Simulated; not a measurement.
PNO and related structures: several calculations on one system

Part 1: Relaxation

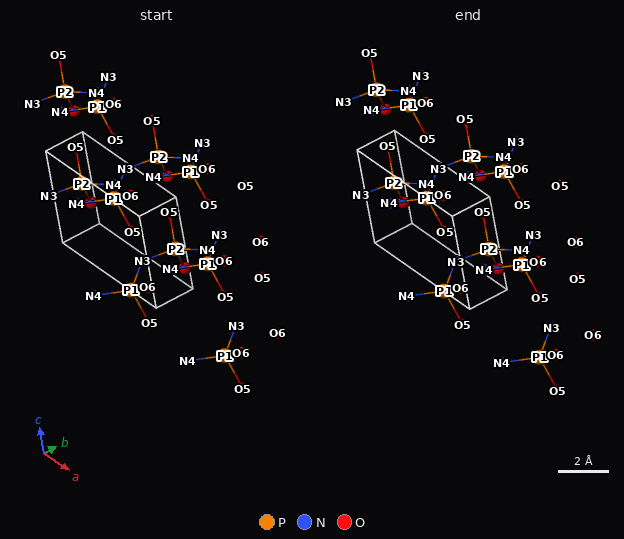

The structure of a crystal of PNO (set up in Cc) before (left) and after (right) a relaxation, at one scale.

Style: ball-and-stick. Shown: the cell of the calculation, repeated 2 × 1 × 2 with one cell outlined, slightly off an axis.

All numbers below come from DFT PBE, scalar-relativistic, plane waves, PAW.

Input file:
```yaml
crystal:
  lattice:
    - [3.278002254, -3.2861133804, 0.0]
    - [3.278002254, 3.2861133804, 0.0]
    - [-3.0285518603, 0.0, 3.4888659548]
  atoms:
    - { symbol: P, position: [0.7304096, 0.01031392, 0.00016709] }
    - { symbol: P, position: [0.01031392, 0.7304096, 0.50016709] }
    - { symbol: "N", position: [0.74286473, 0.38254462, 0.24963269] }
    - { symbol: "N", position: [0.38254462, 0.74286473, 0.74963269] }
    - { symbol: O, position: [0.88308961, 0.00077752, 0.75020022] }
    - { symbol: O, position: [0.00077752, 0.88308961, 0.25020022] }
basis:
  ecutwfc: 420
kpoints:
  mp_grid: { grid: [6, 6, 8] }
hamiltonian:
  xc: pbe
scf:
  occupations: { method: gaussian, width: 0.02 }
output:
  forces: true
  stress: true
  eigenvalues: true
relax:
  adjacent_minimum: "off"
  f_tol: 0.005
  max_steps: 80
  cell: { stress_tol: 0.05 }
```

Launched with:
```bash
dft run input.yaml --threads 4 --pin off --max-ram 6144MiB --backend cpu --events-out ev --progress --plain --runs-dir out
```

**Summarise the run.**

The largest moves relative to the cell, 0.011 Å, are those of N3 and N4. N4 goes roughly along [0 2 1]. By element the largest moves are N 0.011 Å, O 0.006 Å, P 0.001 Å. Cell: a = b 4.642 → 4.717 Å (+1.6 %), c 4.620 → 4.683 Å (+1.4 %), α 117.6° → 117.7°, β 117.6° → 117.7°. Volume +4.3 %. Near-neighbour distances that change, for instance: P1–O5 1.596 → 1.620 Å, P1–N3 1.553 → 1.570 Å. The space group stays Cc (No. 9). Over 7 accepted moves (10 points after the start) the energy falls by 70.4 meV per cell of the calculation. Largest force component: 0.38 eV/Å at the start, under 0.0001 eV/Å at the end. The pressure goes from 7.77 to 0.01 GPa. The line search rejected the trial step at point 4 of the run, counted from 0. The SCF was repeated twice at an unchanged geometry on a basis and grid sized afresh for the cell, which shifted the energy by 12.1 meV per cell of the calculation at most.

Part 2: Relaxation

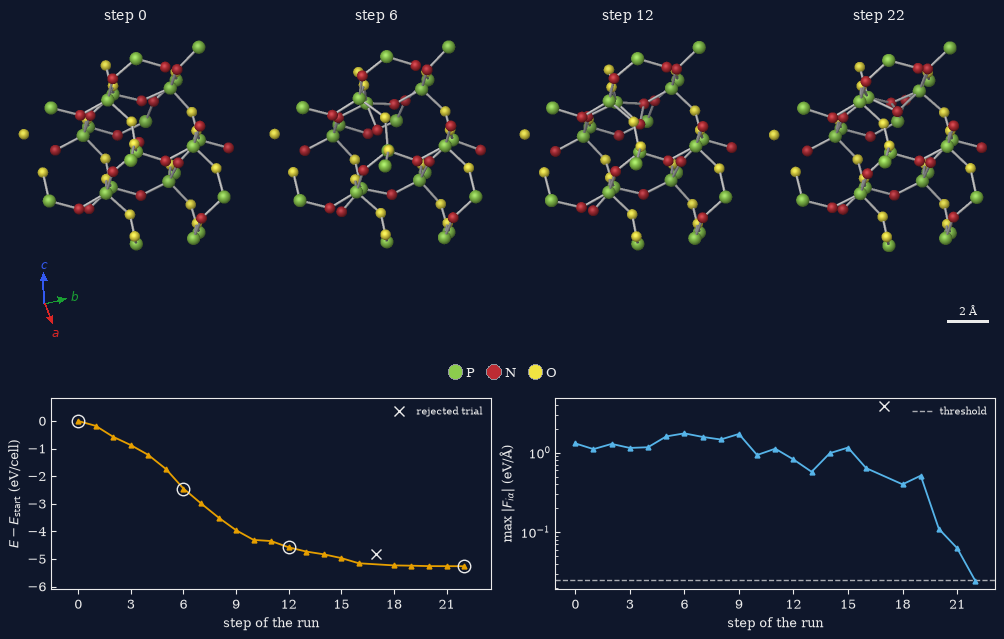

Frames of a relaxation of a defect cell of composition P$_{16}$N$_{17}$O$_{16}$ (cell charge −1), marked on the history of the run. The picture is a ball-and-stick view of the atoms within 5.8 Å of the atom that moves most (axes of the cell of the calculation (origin shifted)), seen from a free direction.

Case: N interstitial, charge -1, atoms relaxed at the host's cell.

All numbers below come from DFT PBE, scalar-relativistic, plane waves, PAW. (plane-wave cutoff 420 eV; k-point mesh 2 × 2 × 2; occupations gaussian; smearing width 0.01 eV; mesh shifted by (0.5, 0.5, 0.5); no spin polarisation; atoms relaxed in a fixed cell; force threshold 0.025 eV/Å; at most 45 steps)

**Describe the path.**

The largest move is that of an N atom, 1.58 Å along [−1 1 3]. Largest moves by element: N 1.58 Å, O 0.25 Å, P 0.24 Å. The cell stays as it was. Some distances before and after: N–P 3.382 → 1.785 Å, N–P 2.838 → 1.676 Å, N–N 2.463 → 1.732 Å, N–P 1.570 → 1.763 Å. New bonds form: N–N (2.46 → 1.73 Å), N–P (2.84 → 1.68 Å), N–P (3.38 → 1.78 Å). Bond angles that change, for instance: P–N–P 137.6° → 101.4°, N–P–O 113.5° → 148.4°, N–P–N 117.1° → 138.1°. The energy falls by 5.264 eV per cell of the calculation in 21 accepted moves (22 points after the start). The largest force component goes from 1.3 to 0.024 eV/Å. The line search rejected the trial step at point 17 of the run, counted from 0. The run took roughly 40 core-minutes on a shared host. From step 0 to 6: an N atom moves most (0.94 Å), energy −2.448 eV per cell of the calculation. From step 6 to 12: an N atom moves most (0.92 Å), energy −2.130 eV per cell of the calculation. From step 12 to 22: an N atom moves most (0.71 Å), energy −0.685 eV per cell of the calculation.

```tsv
step	E − E(0), meV/atom	largest force component, eV/Å	note
0	0.00	1.3090	
1	-3.61	1.1084	
2	-11.74	1.2899	
3	-17.83	1.1474	
4	-25.14	1.1710	
5	-35.50	1.6020	
6	-49.97	1.7516	
7	-60.94	1.5804	
8	-71.41	1.4661	
9	-80.79	1.7202	
10	-87.96	0.9348	
11	-88.80	1.1227	
12	-93.44	0.8218	
13	-96.57	0.5740	
14	-98.61	0.9857	
15	-101.40	1.1595	
16	-105.24	0.6384	
17	-98.40	3.8219	rejected
18	-106.81	0.3992	
19	-107.03	0.5135	
20	-107.34	0.1094	
21	-107.38	0.0629	
22	-107.43	0.0243
```

Limits of the set-up: the cell is charged, on a uniform background, and energies carry no finite-size correction.

Part 3: Defect

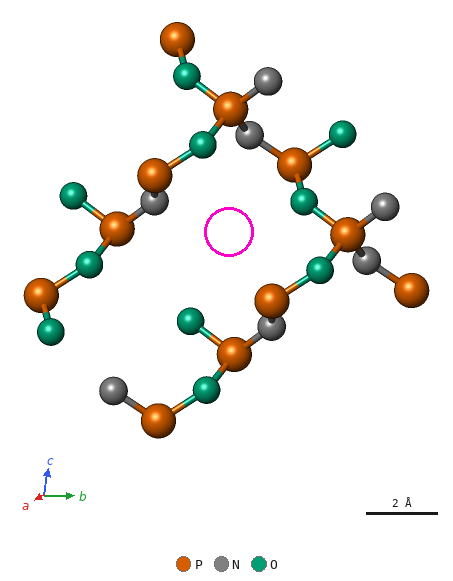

Perfect PNO. A ball-and-stick model of the atoms within 6.0 Å of one point, in a slice 3.4 Å thick across the line of sight, seen slightly off an axis.

Level of theory: DFT PBE, scalar-relativistic, plane waves, PAW. Settings: plane-wave cutoff 420 eV; k-point mesh 2 × 2 × 2; occupations gaussian; smearing width 0.01 eV; mesh shifted by (0.5, 0.5, 0.5); collinear spin. The cell is small and the k-mesh coarse, so the numbers are rough. The axes drawn are those of the host's conventional cell.

An extra nitrogen atom is put between the host's atoms (an interstitial) at the ringed place, in charge state 0. The supercell has 48 sites, and the atoms are relaxed at the host's cell.

Q: Predict the relaxed surroundings of the defect.

A: The N atom starts with 2 N at 2.24 to 2.28 Å, 2 O at 2.31 to 2.34 Å around its place and ends with 3 N at 2.43 to 2.86 Å, 2 O at 2.46 to 2.48 Å, 2 P at 2.80 to 2.84 Å. Of the host's atoms, an oxygen atom moves furthest from its site, by 0.25 Å. The N atom itself moves 0.06 Å from where it was put. The cell's net moment is 3.00 μB. Relaxing the atoms from the host's sites lowers the energy by 0.33 eV. At a tolerance of 0.02 Å the relaxed supercell has space group P1.

The relaxed defect, seen from the same direction:

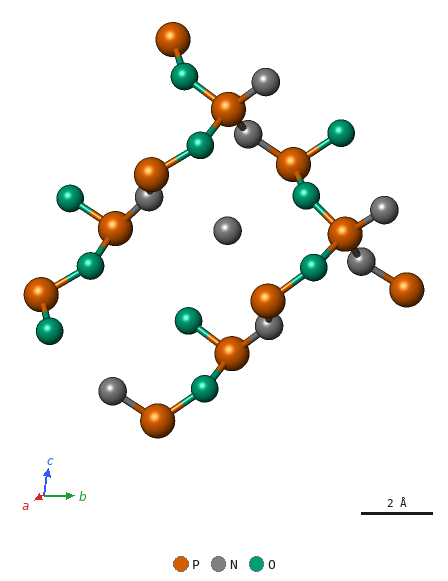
